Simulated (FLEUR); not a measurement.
# A series of single points on Al₂Cu

System: Al₂Cu (P4/mmm, 3 atoms in the cell).
Method: Kohn-Sham DFT of a periodic cell, PBEsol, all-electron, no spin polarisation (FLEUR MaX-R8.1 (later development tree)).

The 7 runs differ only in the geometry, by an even scaling of the cell at fixed fractional positions. The structure derives from a Materials Project entry.

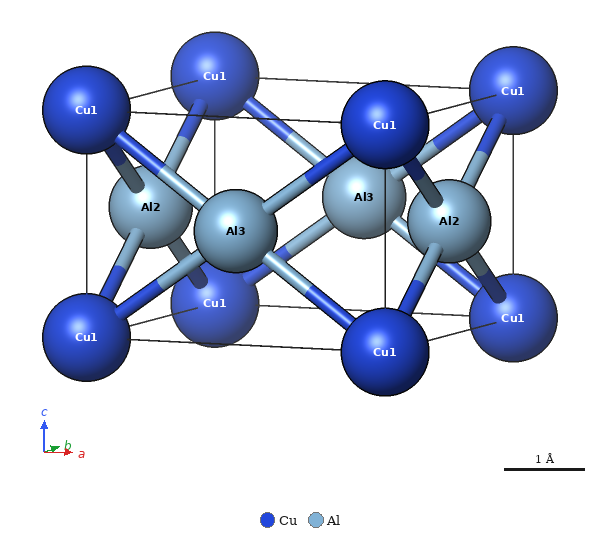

Figure 1. The structure of run 4 (ball-and-stick view of the cell of the calculation, seen slightly off an axis; atoms are numbered from 1 in the order of the input). An atom can appear more than once, as a periodic image.

### Input of run 4
```
<?xml version="1.0" encoding="UTF-8" standalone="no"?>
<fleurInput fleurInputVersion="0.39">
   <comment>
      Al2Cu                                                                                               
   </comment>
   <calculationSetup>
      <cutoffs Kmax="4.9" Gmax="15.2" GmaxXC="15.2" numbands="0"/>
      <scfLoop itmax="60" minDistance="0.00001" maxIterBroyd="15" imix="Anderson" alpha="0.05" precondParam="0.0" spinf="2.0" sdNocoIR="T"/>
      <coreElectrons ctail="T" frcor="F" kcrel="0" coretail_lmax="0"/>
      <xcFunctional name="PBEs" relativisticCorrections="F"/>
      <magnetism jspins="1"/>
      <soc l_soc="F" theta="0.0" phi="0.0" spav="F"/>
      <expertModes spex="0" secvar="F"/>
      <geometryOptimization l_f="T" forcealpha="1.0" forcemix="BFGS" epsdisp="0.0005" epsforce="0.0002"/>
      <ldaU l_linMix="F" mixParam="0.05" spinf="1.0"/>
   </calculationSetup>
   <cell>
      <bzIntegration valenceElectrons="41.0" mode="hist" fermiSmearingEnergy="0.00183747">
         <kPointListSelection listName="default-1"/>
         <!-- k-points included here -->
         <xi:include xmlns:xi="http://www.w3.org/2001/XInclude" href="kpts.xml"> </xi:include>
      </bzIntegration>
      <!-- symmetry operations included here -->
      <xi:include xmlns:xi="http://www.w3.org/2001/XInclude" href="sym.xml"> </xi:include>
      <bulkLattice scale="1.0">
         <bravaisMatrix>
            <row-1>    7.7576696716376770     0.0000000000000000     0.0000000000000000</row-1>
            <row-2>    0.0000000000000000     7.7576696716376770     0.0000000000000000</row-2>
            <row-3>    0.0000000000000000     0.0000000000000000     5.4637897104955995</row-3>
         </bravaisMatrix>
      </bulkLattice>
   </cell>
   <atomSpecies>
      <species name="Copper (Cu)" element="Cu" atomicNumber="29">
         <mtSphere radius="2.26" gridPoints="771" logIncrement="0.016"/>
         <atomicCutoffs lmax="9" lnonsphr="9"/>
         <electronConfig flipSpins="F">
            <coreConfig>(1s1/2) (2s1/2) (2p1/2) (2p3/2)</coreConfig>
            <valenceConfig>(3s1/2) (3p1/2) (3p3/2) (4s1/2) (3d3/2) (3d5/2)</valenceConfig>
            <stateOccupation state="(4s1/2)" spinUp="0.500000" spinDown="0.500000"/>
         </electronConfig>
         <energyParameters s="4" p="4" d="3" f="4"/>
         <lo type="SCLO" l="0" n="3" eDeriv="0"/>
         <lo type="SCLO" l="1" n="3" eDeriv="0"/>
         <lo type="SCLO" l="1" n="3" eDeriv="1"/>
         <lo type="SCLO" l="2" n="3" eDeriv="2"/>
         <lo type="SCLO" l="3" n="4" eDeriv="2"/>
      </species>
      <species name="Aluminum (Al)" element="Al" atomicNumber="13">
         <mtSphere radius="2.0" gridPoints="681" logIncrement="0.017"/>
         <atomicCutoffs lmax="8" lnonsphr="8"/>
         <electronConfig flipSpins="F">
            <coreConfig>(1s1/2)</coreConfig>
            <valenceConfig>(2s1/2) (2p1/2) (2p3/2) (3s1/2) (3p1/2) (3p3/2)</valenceConfig>
            <stateOccupation state="(3p1/2)" spinUp="0.166667" spinDown="0.166667"/>
            <stateOccupation state="(3p3/2)" spinUp="0.333333" spinDown="0.333333"/>
         </electronConfig>
         <energyParameters s="3" p="3" d="3" f="4"/>
         <lo type="SCLO" l="0" n="2" eDeriv="0"/>
         <lo type="SCLO" l="1" n="2" eDeriv="0"/>
         <lo type="SCLO" l="2" n="3" eDeriv="2"/>
         <lo type="SCLO" l="3" n="4" eDeriv="2"/>
      </species>
   </atomSpecies>
   <atomGroups>
      <atomGroup species="Copper (Cu)">
         <relPos label="                   1">.0000000000 .0000000000 .0000000000</relPos>
         <force calculate="T" relaxXYZ="TTT"/>
      </atomGroup>
      <atomGroup species="Aluminum (Al)">
         <relPos label="                   2">.0000000000 1.000/2.000 1.000/2.000</relPos>
         <relPos label="                   3">1.000/2.000 .0000000000 1.000/2.000</relPos>
         <force calculate="T" relaxXYZ="TTT"/>
      </atomGroup>
   </atomGroups>
   <output dos="F" band="F" slice="F">
      <checks vchk="F" cdinf="F"/>
      <bandDOS minEnergy="-.5*Htr" maxEnergy="0.5*Htr" sigma="0.015" storeEVData="T"/>
      <vacuumDOS vacdos="F" integ="F" star="F" nstars="0" locx1="0.0" locy1="0.0" locx2="0.0" locy2="0.0" nstm="0" tworkf="0.0"/>
      <unfoldingBand unfoldBand="F" supercellX="1" supercellY="1" supercellZ="1"/>
      <plotting iplot="0" polar="F">
         <plot TwoD="T" vec1="  1.0  0.0  0.0" vec2="  0.0  1.0  0.0" vec3="  0.0  0.0  1.0" zero="  0.0  0.0  0.0" file="plot"/>
      </plotting>
      <chargeDensitySlicing numkpt="0" minEigenval="0.0" maxEigenval="0.0" nnne="0" pallst="F"/>
      <specialOutput eonly="F"/>
      <moessbauerParams electricFieldGradient="T" isomerShift="T" coreHyperfine="T" valenceHyperfine="T"/>
      <magneticCircularDichroism mcd="F" energyLo="-10.0" energyUp="0.0"/>
   </output>
  <!-- We include the file relax.xml here to enable relaxations (see documentation) -->
  <xi:include xmlns:xi="http://www.w3.org/2001/XInclude" href="relax.xml"> <xi:fallback/> </xi:include>
</fleurInput>
```

Command:
```bash
inpgen -f crystal.txt -profile fastHighL; fleur_MPI
```

Lattice vectors (Å) and fractional positions of run 4:
```
   4.105182    0.000000    0.000000
   0.000000    4.105182    0.000000
   0.000000    0.000000    2.891313
Cu  0.000000  0.000000  0.000000
Al  0.000000  0.500000  0.500000
Al  0.500000  0.000000  0.500000
```

Run 5 has the same physical settings and fractional positions; its lattice vectors (Å) are:
```
   4.132369    0.000000    0.000000
   0.000000    4.132369    0.000000
   0.000000    0.000000    2.910461
```

### Results, with one run withheld

| run | volume per atom (Å³) | free energy per atom, from the lowest run given (meV) |
| --- | --- | --- |
| 1 | 15.267 | 6.50 |
| 2 | 15.592 | 1.02 |
| 3 | 15.917 | 0.00 |
| 4 | 16.242 | 2.95 |
| 5 | 16.567 | ? |
| 6 | 16.892 | 19.00 |
| 7 | 17.216 | 31.37 |

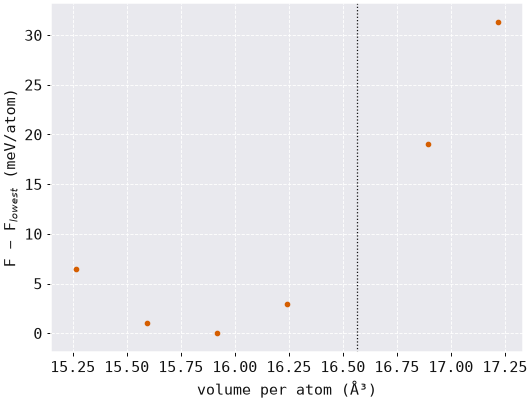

Figure 2. Free energy per atom of the runs given; the dotted line marks run 5.

Estimate the energy of run 5 from the others.

A cubic polynomial in V^(−2/3) (the Birch–Murnaghan form), fitted to the 6 runs given, misses them by at most 0.01 meV per atom. With x = V^(−2/3) − 0.15643 Å⁻², it reads F = 1.8851 − 1859.8 x + 4.2685e+05 x² + 9.0722e+05 x³ (meV per atom). At run 5 it gives 9.40 meV per atom, and the run itself gives 9.41. The fit has its minimum at 15.833 Å³ per atom, where V d²F/dV² gives 97.9 GPa. Cell shape and fractional positions are held, so this is the stiffness under even scaling; the relaxed bulk modulus wasn't computed.

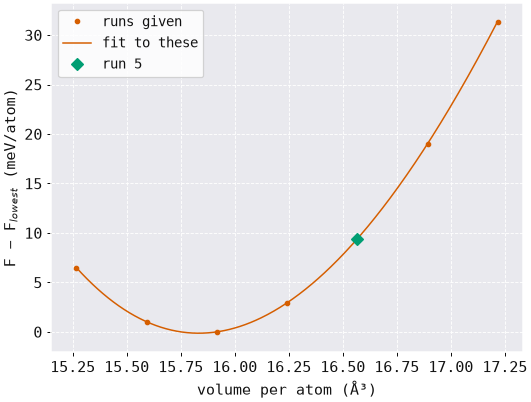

Figure 3. The fit and the withheld run.

### Output (run 5)
```
Welcome to FLEUR        (www.flapw.de)
      MaX-Release 8.1          (www.max-centre.eu)

 ========== k-point set info ==========
 Selected k-point list: default-1
 k-point list type: mesh
 7 x 7 x 9
 Number of k points: 50

 ------------Calculation Setup---------------------------
 Number of MPI-tasks      :            1
 Number of PE/node        :            1
 Number of OMP-threads    :            1
 Most efficient MPI parallelization for:
           1           2           5          10          25          50
 Additional eigenvalue parallelization possible
 Number of basis functions:          786
 Approximate size of matrices (H+S) per k-point:         0.009 GB
 --------------------------------------------------------

 Iteration:     1   Distance:      34.86343217 me/bohr^3

 Iteration:     2   Distance:      19.07975552 me/bohr^3

 Iteration:     3   Distance:       6.45658896 me/bohr^3

 Iteration:     4   Distance:       6.24921486 me/bohr^3

 Iteration:     5   Distance:       1.90384766 me/bohr^3

 Iteration:     6   Distance:       2.14961583 me/bohr^3

 Iteration:     7   Distance:       1.38728249 me/bohr^3

 Iteration:     8   Distance:       1.40340477 me/bohr^3

 Iteration:     9   Distance:       0.06768785 me/bohr^3

 Iteration:    10   Distance:       0.12074722 me/bohr^3

 Iteration:    11   Distance:       0.01960250 me/bohr^3

 Iteration:    12   Distance:       0.00319720 me/bohr^3

 Iteration:    13   Distance:       0.00186044 me/bohr^3

 Iteration:    14   Distance:       0.00064267 me/bohr^3

 Iteration:    15   Distance:       0.00038326 me/bohr^3

 Iteration:    16   Distance:       0.00024497 me/bohr^3

 Iteration:    17   Distance:       0.00010589 me/bohr^3

 Iteration:    18   Distance:       0.00001737 me/bohr^3

 Iteration:    19   Distance:       0.00000460 me/bohr^3

 ********************************************************************
 Run finished successfully
 Stop message:
   all done
 ********************************************************************
```

Wall time of the runs with 3 atoms in the input: PBEsol equation of state (6 runs), 2.9 to 3.6 min each; PBEsol single point, 4.3 min. They ran on one thread of Arm Neoverse V2. Each time covers all that its run computed. The hosts were shared with other jobs, which can slow a run.
